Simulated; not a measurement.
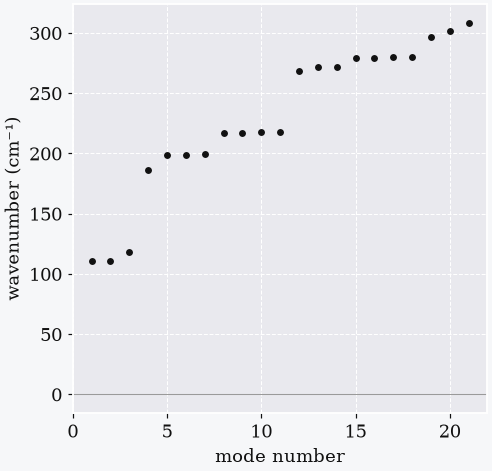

Caption: Zone-centre optical phonon frequencies (the three acoustic modes are left out) for Co₃W, space group P6_3/mmc (No. 194).

No frequency is imaginary, so the structure is stable to these displacements (zone-boundary modes weren't tested here). The highest mode lies at 308.3 cm⁻¹. The optical modes lie at 110.9 (×2), 117.9, 186.2, 198.6 (×2), 199.4, 216.9 (×2), 217.6 (×2), 268.0, 271.8 (×2), 279.5 (×2), 280.4 (×2), 296.7, 301.7, 308.3 cm⁻¹.

Calculation: harmonic phonon frequencies at the zone centre with atoms at rest in the given cell, without the long-range term of polar modes, the three translations left out, imaginary frequencies are negative; plane waves with PAW datasets, Γ-centred k mesh. Level: PBEsol, collinear spin.

- wave cutoff: 420 eV
- k mesh: 12×12×10
- occupations: Gaussian
- smearing width: 0.2 eV
- pressure: 0 GPa
- phonon method: linear response

Structure:
```xyz
8
Lattice="5.0453 0.0000 0.0000 -2.5227 4.3694 0.0000 0.0000 0.0000 4.0417" Properties=species:S:1:pos:R:3 pbc="T T T"
Co    2.5227    2.9574    1.0104
Co   -1.2998    3.6634    3.0313
Co    1.2228    0.7060    1.0104
Co    0.0000    1.4120    3.0313
Co    3.8225    0.7060    1.0104
Co    1.2998    3.6634    3.0313
W     0.0000    2.9129    1.0104
W     2.5227    1.4565    3.0313
```

Limits of the calculation: metal sensitive to the k mesh.

Input file:
```
crystal:
  lattice:
    - [5.0453396565, 0.0, 0.0]
    - [-2.5226698282, 4.3693923132, 0.0]
    - [0.0, 0.0, 4.0417315963]
  atoms:
    - { symbol: Co, position: [0.8384205188, 0.6768410376, 0.25], spin: 0.17 }
    - { symbol: Co, position: [0.1615794812, 0.8384205188, 0.75], spin: 0.17 }
    - { symbol: Co, position: [0.3231589624, 0.1615794812, 0.25], spin: 0.17 }
    - { symbol: Co, position: [0.1615794812, 0.3231589624, 0.75], spin: 0.17 }
    - { symbol: Co, position: [0.8384205188, 0.1615794812, 0.25], spin: 0.17 }
    - { symbol: Co, position: [0.6768410376, 0.8384205188, 0.75], spin: 0.17 }
    - { symbol: W, position: [0.3333333333, 0.6666666667, 0.25], spin: -0.05 }
    - { symbol: W, position: [0.6666666667, 0.3333333333, 0.75], spin: -0.05 }
basis:
  ecutwfc: 420
kpoints:
  mp_grid: { grid: [12, 12, 10] }
hamiltonian:
  xc: pbesol
scf:
  occupations: { method: gaussian, width: 0.2 }
output:
  eigenvalues: true
  populations: true
magnetization:
  spin_polarized: true
phonons:
  method: dfpt
  eigenvectors: true
```

Run as:
```bash
dft run input.yaml --threads 4 --pin off --max-ram 12288MiB --backend cpu --events-out ev --progress --plain --runs-dir out
```

Run time: the PBEsol phonon run behind this took 17 min (wall time) on 4 threads of Intel Xeon Platinum 8488C (Sapphire Rapids), with a peak memory of 7.6 GiB. The host was shared, so the time is rough. The program was a development build.
